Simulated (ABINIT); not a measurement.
## Run report: NbB2, geometry relaxation (part 2 of 3)

NbB2 (3 atoms in the cell); Kohn-Sham DFT of a periodic cell, LDA, JTH PAW LDA v2.0, no spin polarisation (ABINIT 10.8.3); cutoff 435.38 eV, 8×8×6 k-mesh, fermi-dirac of 0.05 eV. The structure derives from an entry of the Crystallography Open Database.

Geometry of the input (Å; fractional positions):
```
3.0860  0.0000  0.0000
-1.5430  2.6726  0.0000
0.0000  0.0000  3.3060
Nb 0.0000  0.0000  0.0000
B  0.6667  0.3333  0.5000
B  0.3333  0.6667  0.5000
```

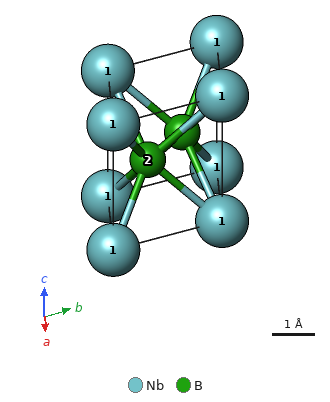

Figure 1. The input geometry (ball-and-stick view of the cell of the calculation, seen at an oblique angle; atoms are numbered from 1 in the order of the input).

## The program's output, continued
```
 Cartesian coordinates (xcart) [bohr]
  9.57345275141902E-31  5.52723552306205E-31  0.00000000000000E+00
  2.90195238661683E+00  1.67544299160201E+00  3.10805342691048E+00
  8.85288306933487E-17  3.35088598320402E+00  3.10805342691048E+00
 Reduced coordinates (xred)
  2.19931307752938E-31  1.09965653875159E-31  0.00000000000000E+00
  6.66666666666667E-01  3.33333333333333E-01  5.00000000000000E-01
  3.33333333333333E-01  6.66666666666667E-01  5.00000000000000E-01
 Cartesian forces (fcart) [Ha/bohr]; max,rms= 2.89961E-30 1.57835E-30 (free atoms)
 -0.00000000000000E+00 -0.00000000000000E+00 -0.00000000000000E+00
  2.89960523169276E-30 -1.67408786104817E-30 -0.00000000000000E+00
 -2.89960523169276E-30  1.67408786104817E-30 -0.00000000000000E+00
 Gradient of E wrt nuclear positions in reduced coordinates (gred)
  0.00000000000000E+00 -0.00000000000000E+00  0.00000000000000E+00
 -1.68290326447149E-29  1.68290326447149E-29 -0.00000000000000E+00
  1.68290326447149E-29 -1.68290326447149E-29 -0.00000000000000E+00
 Scale of Primitive Cell (acell) [bohr]
  5.80390477323367E+00  5.80390477326823E+00  6.21610685382096E+00
 Real space primitive translations (rprimd) [bohr]
  5.80390477323367E+00  0.00000000000000E+00  0.00000000000000E+00
 -2.90195238661683E+00  5.02632897480603E+00  0.00000000000000E+00
  0.00000000000000E+00  0.00000000000000E+00  6.21610685382096E+00
 Unitary Cell Volume (ucvol) [Bohr^3]=  1.81338349849152E+02
 Angles (23,13,12)= [degrees]
  9.00000000000000E+01  9.00000000000000E+01  1.19999999999803E+02
 Lengths [Bohr]
  5.80390477323367E+00  5.80390477326823E+00  6.21610685382096E+00
 Stress tensor in cartesian coordinates (strten) [Ha/bohr^3]
  3.77626117762687E-06  0.00000000000000E+00  0.00000000000000E+00
  0.00000000000000E+00  3.77626096165901E-06  0.00000000000000E+00
  0.00000000000000E+00  0.00000000000000E+00  2.34851279963932E-05
 Total energy (etotal) [Ha]= -6.35648185112895E+01

 Difference of energy with previous step (new-old):
           Absolute (Ha)=-2.31563E-04
           Relative     =-3.64296E-06

--- Iteration: ( 3/50) Internal Cycle: (1/1)
--------------------------------------------------------------------------------

---SELF-CONSISTENT-FIELD CONVERGENCE--------------------------------------------

--- !BeginCycle
iteration_state: {dtset: 1, itime: 3, icycle: 1, }
solver: {iscf: 17, nstep: 80, nline: 4, wfoptalg: 10, }
tolerances: {tolvrs: 1.00E-10, }
...

     iter   Etot(hartree)      deltaE(h)  residm     nres2
 ETOT  1  -63.564830107059    -6.356E+01 1.650E-05 3.283E-03
 ETOT  2  -63.564822274081     7.833E-06 7.321E-06 8.181E-04
 ETOT  3  -63.564820730670     1.543E-06 1.394E-05 1.253E-05
 ETOT  4  -63.564820800355    -6.968E-08 6.080E-06 2.759E-06
 ETOT  5  -63.564820800302     5.287E-11 8.892E-06 4.515E-08
 ETOT  6  -63.564820800228     7.383E-11 4.119E-06 9.683E-09
 ETOT  7  -63.564820800209     1.894E-11 6.094E-06 2.828E-10
 ETOT  8  -63.564820800210    -8.242E-13 2.800E-06 6.391E-12

 At SCF step    8       nres2   =  6.39E-12 < tolvrs=  1.00E-10 =>converged.

 Cartesian components of stress tensor (hartree/bohr^3)
  sigma(1 1)= -5.59822476E-06  sigma(3 2)=  0.00000000E+00
  sigma(2 2)= -5.59822498E-06  sigma(3 1)=  0.00000000E+00
  sigma(3 3)=  1.02028188E-05  sigma(2 1)=  0.00000000E+00

--- !ResultsGS
iteration_state: {dtset: 1, itime: 3, icycle: 1, }
comment   : Summary of ground state results
lattice_vectors:
- [  5.8031125,   0.0000000,   0.0000000, ]
- [ -2.9015562,   5.0256428,   0.0000000, ]
- [  0.0000000,   0.0000000,   6.2113616, ]
lattice_lengths: [   5.80311,    5.80311,    6.21136, ]
lattice_angles: [ 90.000,  90.000, 120.000, ] # degrees, (23, 13, 12)
lattice_volume:   1.8115045E+02
convergence: {deltae: -8.242E-13, res2:  6.391E-12, residm:  2.800E-06, diffor: null, }
etotal    :  -6.35648208E+01
entropy   :   0.00000000E+00
fermie    :   5.56537322E-01
cartesian_stress_tensor: # hartree/bohr^3
- [ -5.59822476E-06,   0.00000000E+00,   0.00000000E+00, ]
- [  0.00000000E+00,  -5.59822498E-06,   0.00000000E+00, ]
- [  0.00000000E+00,   0.00000000E+00,   1.02028188E-05, ]
pressure_GPa:   9.7445E-03
xred      :
- [  2.2069E-31,   1.1035E-31,   0.0000E+00, Nb]
- [  6.6667E-01,   3.3333E-01,   5.0000E-01,  B]
- [  3.3333E-01,   6.6667E-01,   5.0000E-01,  B]
cartesian_forces: # hartree/bohr
- [ -0.00000000E+00,  -0.00000000E+00,  -0.00000000E+00, ]
- [ -0.00000000E+00,  -0.00000000E+00,  -0.00000000E+00, ]
- [ -0.00000000E+00,  -0.00000000E+00,  -0.00000000E+00, ]
force_length_stats: {min:   0.00000000E+00, max:   0.00000000E+00, mean:   0.00000000E+00, }
...

 Integrated electronic density in atomic spheres:
 ------------------------------------------------
 Atom  Sphere_radius  Integrated_density
    1        2.22094         10.29841293
    2        1.70617          1.92194426
    3        1.70617          1.92194426

---OUTPUT-----------------------------------------------------------------------

 Cartesian coordinates (xcart) [bohr]
  9.60534160755387E-31  5.54564656273550E-31  0.00000000000000E+00
  2.90155623326197E+00  1.67521427235594E+00  3.10568077819253E+00
 -2.07472000063247E-16  3.35042854471188E+00  3.10568077819253E+00
 Reduced coordinates (xred)
  2.20694019239399E-31  1.10347009618385E-31  0.00000000000000E+00
  6.66666666666667E-01  3.33333333333333E-01  5.00000000000000E-01
  3.33333333333333E-01  6.66666666666667E-01  5.00000000000000E-01
 Cartesian forces (fcart) [Ha/bohr]; max,rms= 0.00000E+00 0.00000E+00 (free atoms)
 -0.00000000000000E+00 -0.00000000000000E+00 -0.00000000000000E+00
 -0.00000000000000E+00 -0.00000000000000E+00 -0.00000000000000E+00
 -0.00000000000000E+00 -0.00000000000000E+00 -0.00000000000000E+00
 Gradient of E wrt nuclear positions in reduced coordinates (gred)
  0.00000000000000E+00 -0.00000000000000E+00  0.00000000000000E+00
  0.00000000000000E+00 -0.00000000000000E+00  0.00000000000000E+00
  0.00000000000000E+00 -0.00000000000000E+00  0.00000000000000E+00
 Scale of Primitive Cell (acell) [bohr]
  5.80311246652395E+00  5.80311246655851E+00  6.21136155638506E+00
 Real space primitive translations (rprimd) [bohr]
  5.80311246652395E+00  0.00000000000000E+00  0.00000000000000E+00
 -2.90155623326197E+00  5.02564281706782E+00  0.00000000000000E+00
  0.00000000000000E+00  0.00000000000000E+00  6.21136155638506E+00
 Unitary Cell Volume (ucvol) [Bohr^3]=  1.81150449640630E+02
 Angles (23,13,12)= [degrees]
  9.00000000000000E+01  9.00000000000000E+01  1.19999999999803E+02
 Lengths [Bohr]
  5.80311246652395E+00  5.80311246655851E+00  6.21136155638506E+00
 Stress tensor in cartesian coordinates (strten) [Ha/bohr^3]
 -5.59822476129367E-06  0.00000000000000E+00  0.00000000000000E+00
  0.00000000000000E+00 -5.59822497756511E-06  0.00000000000000E+00
  0.00000000000000E+00  0.00000000000000E+00  1.02028188069189E-05
 Total energy (etotal) [Ha]= -6.35648208002099E+01

 Difference of energy with previous step (new-old):
           Absolute (Ha)=-2.28892E-06
           Relative     =-3.60092E-08

--- Iteration: ( 4/50) Internal Cycle: (1/1)
--------------------------------------------------------------------------------

---SELF-CONSISTENT-FIELD CONVERGENCE--------------------------------------------

--- !BeginCycle
iteration_state: {dtset: 1, itime: 4, icycle: 1, }
solver: {iscf: 17, nstep: 80, nline: 4, wfoptalg: 10, }
tolerances: {tolvrs: 1.00E-10, }
...

     iter   Etot(hartree)      deltaE(h)  residm     nres2
 ETOT  1  -63.564825532748    -6.356E+01 5.058E-06 1.253E-03
 ETOT  2  -63.564822170550     3.362E-06 1.281E-06 1.043E-04
 ETOT  3  -63.564822039330     1.312E-07 1.638E-06 6.285E-06
 ETOT  4  -63.564822036367     2.962E-09 8.803E-07 8.530E-07
 ETOT  5  -63.564822037322    -9.552E-10 1.155E-06 1.630E-08
 ETOT  6  -63.564822037284     3.801E-11 6.253E-07 2.605E-09
 ETOT  7  -63.564822037284     4.263E-13 8.196E-07 2.950E-11

 At SCF step    7       nres2   =  2.95E-11 < tolvrs=  1.00E-10 =>converged.

 Cartesian components of stress tensor (hartree/bohr^3)
  sigma(1 1)= -6.71869015E-06  sigma(3 2)=  0.00000000E+00
  sigma(2 2)= -6.71869037E-06  sigma(3 1)=  0.00000000E+00
  sigma(3 3)=  2.32891192E-06  sigma(2 1)=  0.00000000E+00

--- !ResultsGS
iteration_state: {dtset: 1, itime: 4, icycle: 1, }
comment   : Summary of ground state results
lattice_vectors:
- [  5.8041743,   0.0000000,   0.0000000, ]
- [ -2.9020872,   5.0265624,   0.0000000, ]
- [  0.0000000,   0.0000000,   6.2068338, ]
lattice_lengths: [   5.80417,    5.80417,    6.20683, ]
lattice_angles: [ 90.000,  90.000, 120.000, ] # degrees, (23, 13, 12)
lattice_volume:   1.8108465E+02
convergence: {deltae:  4.263E-13, res2:  2.950E-11, residm:  8.196E-07, diffor: null, }
etotal    :  -6.35648220E+01
entropy   :   0.00000000E+00
fermie    :   5.56753579E-01
cartesian_stress_tensor: # hartree/bohr^3
- [ -6.71869015E-06,   0.00000000E+00,   0.00000000E+00, ]
- [  0.00000000E+00,  -6.71869037E-06,   0.00000000E+00, ]
- [  0.00000000E+00,   0.00000000E+00,   2.32891192E-06, ]
pressure_GPa:   1.0894E-01
xred      :
- [  2.2183E-31,   1.1091E-31,   0.0000E+00, Nb]
- [  6.6667E-01,   3.3333E-01,   5.0000E-01,  B]
- [  3.3333E-01,   6.6667E-01,   5.0000E-01,  B]
cartesian_forces: # hartree/bohr
- [  9.66490191E-31,   5.58003372E-31,  -0.00000000E+00, ]
- [ -4.83245096E-30,   5.58003372E-31,  -0.00000000E+00, ]
- [  3.86596077E-30,  -1.11600674E-30,  -0.00000000E+00, ]
force_length_stats: {min:   1.11600674E-30, max:   4.86456062E-30, mean:   3.33479563E-30, }
...

 Integrated electronic density in atomic spheres:
 ------------------------------------------------
 Atom  Sphere_radius  Integrated_density
    1        2.22094         10.30073244
    2        1.70617          1.91738633
    3        1.70617          1.91738633

---OUTPUT-----------------------------------------------------------------------

 Cartesian coordinates (xcart) [bohr]
  9.65644121322505E-31  5.57514893382500E-31  0.00000000000000E+00
  2.90208715960186E+00  1.67552080282120E+00  3.10341692041192E+00
 -5.95208563328157E-17  3.35104160564239E+00  3.10341692041192E+00
 Reduced coordinates (xred)
  2.21827502808047E-31  1.10913751402703E-31  0.00000000000000E+00
  6.66666666666667E-01  3.33333333333333E-01  5.00000000000000E-01
  3.33333333333333E-01  6.66666666666667E-01  5.00000000000000E-01
 Cartesian forces (fcart) [Ha/bohr]; max,rms= 4.83245E-30 2.13699E-30 (free atoms)
  9.66490191322837E-31  5.58003372124942E-31 -0.00000000000000E+00
 -4.83245095661419E-30  5.58003372124942E-31 -0.00000000000000E+00
  3.86596076529135E-30 -1.11600674424988E-30 -0.00000000000000E+00
 Gradient of E wrt nuclear positions in reduced coordinates (gred)
 -5.60967754823831E-30 -3.42157024739234E-46 -0.00000000000000E+00
  2.80483877411915E-29 -1.68290326447149E-29 -0.00000000000000E+00
 -2.24387101929532E-29  1.68290326447149E-29 -0.00000000000000E+00
 Scale of Primitive Cell (acell) [bohr]
  5.80417431920372E+00  5.80417431923829E+00  6.20683384082385E+00
 Real space primitive translations (rprimd) [bohr]
  5.80417431920372E+00  0.00000000000000E+00  0.00000000000000E+00
 -2.90208715960186E+00  5.02656240846359E+00  0.00000000000000E+00
  0.00000000000000E+00  0.00000000000000E+00  6.20683384082385E+00
 Unitary Cell Volume (ucvol) [Bohr^3]=  1.81084653169257E+02
 Angles (23,13,12)= [degrees]
  9.00000000000000E+01  9.00000000000000E+01  1.19999999999803E+02
 Lengths [Bohr]
  5.80417431920372E+00  5.80417431923829E+00  6.20683384082385E+00
 Stress tensor in cartesian coordinates (strten) [Ha/bohr^3]
 -6.71869015085418E-06  0.00000000000000E+00  0.00000000000000E+00
  0.00000000000000E+00 -6.71869036726093E-06  0.00000000000000E+00
  0.00000000000000E+00  0.00000000000000E+00  2.32891191548866E-06
 Total energy (etotal) [Ha]= -6.35648220372840E+01

 Difference of energy with previous step (new-old):
           Absolute (Ha)=-1.23707E-06
           Relative     =-1.94616E-08

--- Iteration: ( 5/50) Internal Cycle: (1/1)
--------------------------------------------------------------------------------

---SELF-CONSISTENT-FIELD CONVERGENCE--------------------------------------------

--- !BeginCycle
iteration_state: {dtset: 1, itime: 5, icycle: 1, }
solver: {iscf: 17, nstep: 80, nline: 4, wfoptalg: 10, }
tolerances: {tolvrs: 1.00E-10, }
...

     iter   Etot(hartree)      deltaE(h)  residm     nres2
 ETOT  1  -63.564825345126    -6.356E+01 2.546E-05 1.050E-03
 ETOT  2  -63.564822688435     2.657E-06 1.198E-06 2.414E-05
 ETOT  3  -63.564822684025     4.410E-09 9.187E-08 2.658E-06
 ETOT  4  -63.564822687427    -3.403E-09 3.140E-07 4.290E-07
 ETOT  5  -63.564822687279     1.479E-10 5.553E-08 5.382E-09
 ETOT  6  -63.564822687283    -3.780E-12 1.067E-07 4.280E-10
 ETOT  7  -63.564822687282     4.334E-13 2.855E-08 2.951E-11

 At SCF step    7       nres2   =  2.95E-11 < tolvrs=  1.00E-10 =>converged.

 Cartesian components of stress tensor (hartree/bohr^3)
  sigma(1 1)= -2.89137273E-06  sigma(3 2)=  0.00000000E+00
  sigma(2 2)= -2.89137295E-06  sigma(3 1)=  0.00000000E+00
  sigma(3 3)= -1.55763055E-06  sigma(2 1)=  0.00000000E+00

--- !ResultsGS
iteration_state: {dtset: 1, itime: 5, icycle: 1, }
comment   : Summary of ground state results
lattice_vectors:
- [  5.8061930,   0.0000000,   0.0000000, ]
- [ -2.9030965,   5.0283107,   0.0000000, ]
- [  0.0000000,   0.0000000,   6.2029408, ]
lattice_lengths: [   5.80619,    5.80619,    6.20294, ]
lattice_angles: [ 90.000,  90.000, 120.000, ] # degrees, (23, 13, 12)
lattice_volume:   1.8109698E+02
convergence: {deltae:  4.334E-13, res2:  2.951E-11, residm:  2.855E-08, diffor: null, }
etotal    :  -6.35648227E+01
entropy   :   0.00000000E+00
fermie    :   5.56705158E-01
cartesian_stress_tensor: # hartree/bohr^3
- [ -2.89137273E-06,   0.00000000E+00,   0.00000000E+00, ]
- [  0.00000000E+00,  -2.89137295E-06,   0.00000000E+00, ]
- [  0.00000000E+00,   0.00000000E+00,  -1.55763055E-06, ]
pressure_GPa:   7.1987E-02
xred      :
- [  6.1449E-31,   3.0724E-31,   0.0000E+00, Nb]
- [  6.6667E-01,   3.3333E-01,   5.0000E-01,  B]
- [  3.3333E-01,   6.6667E-01,   5.0000E-01,  B]
cartesian_forces: # hartree/bohr
- [ -9.66154161E-31,  -5.57809365E-31,  -0.00000000E+00, ]
- [  1.93230832E-30,   7.80933111E-30,  -0.00000000E+00, ]
- [ -9.66154161E-31,  -7.25152175E-30,  -0.00000000E+00, ]
force_length_stats: {min:   1.11561873E-30, max:   8.04484107E-30, mean:   5.49202035E-30, }
...

 Integrated electronic density in atomic spheres:
 ------------------------------------------------
 Atom  Sphere_radius  Integrated_density
    1        2.22094         10.30116670
    2        1.70617          1.91702997
    3        1.70617          1.91702997

---OUTPUT-----------------------------------------------------------------------

 Cartesian coordinates (xcart) [bohr]
  2.67588291390051E-30  1.54492172064811E-30  0.00000000000000E+00
  2.90309651059601E+00  1.67610355188938E+00  3.10147040214158E+00
  8.83594663220540E-17  3.35220710377876E+00  3.10147040214158E+00
 Reduced coordinates (xred)
  6.14489368879787E-31  3.07244684436234E-31  0.00000000000000E+00
  6.66666666666667E-01  3.33333333333333E-01  5.00000000000000E-01
  3.33333333333333E-01  6.66666666666667E-01  5.00000000000000E-01
 Cartesian forces (fcart) [Ha/bohr]; max,rms= 7.80933E-30 3.64360E-30 (free atoms)
 -9.66154161214335E-31 -5.57809365051344E-31 -0.00000000000000E+00
  1.93230832242867E-30  7.80933111071881E-30 -0.00000000000000E+00
 -9.66154161214335E-31 -7.25152174566747E-30 -0.00000000000000E+00
 Gradient of E wrt nuclear positions in reduced coordinates (gred)
  5.60967754823831E-30 -4.65391193531643E-46  0.00000000000000E+00
 -1.12193550964766E-29 -3.36580652894298E-29 -0.00000000000000E+00
  5.60967754823831E-30  3.36580652894298E-29  0.00000000000000E+00
 Scale of Primitive Cell (acell) [bohr]
  5.80619302119203E+00  5.80619302122661E+00  6.20294080428316E+00
 Real space primitive translations (rprimd) [bohr]
  5.80619302119203E+00  0.00000000000000E+00  0.00000000000000E+00
 -2.90309651059601E+00  5.02831065566814E+00  0.00000000000000E+00
  0.00000000000000E+00  0.00000000000000E+00  6.20294080428316E+00
 Unitary Cell Volume (ucvol) [Bohr^3]=  1.81096979658920E+02
 Angles (23,13,12)= [degrees]
  9.00000000000000E+01  9.00000000000000E+01  1.19999999999803E+02
 Lengths [Bohr]
  5.80619302119203E+00  5.80619302122661E+00  6.20294080428316E+00
 Stress tensor in cartesian coordinates (strten) [Ha/bohr^3]
 -2.89137273207403E-06  0.00000000000000E+00  0.00000000000000E+00
  0.00000000000000E+00 -2.89137294851548E-06  0.00000000000000E+00
  0.00000000000000E+00  0.00000000000000E+00 -1.55763055189988E-06
 Total energy (etotal) [Ha]= -6.35648226872825E+01

 Difference of energy with previous step (new-old):
           Absolute (Ha)=-6.49999E-07
           Relative     =-1.02258E-08

--- Iteration: ( 6/50) Internal Cycle: (1/1)
--------------------------------------------------------------------------------

---SELF-CONSISTENT-FIELD CONVERGENCE--------------------------------------------

--- !BeginCycle
iteration_state: {dtset: 1, itime: 6, icycle: 1, }
solver: {iscf: 17, nstep: 80, nline: 4, wfoptalg: 10, }
tolerances: {tolvrs: 1.00E-10, }
...
```

Launch command: `abinit run.abi > log 2>&1`.
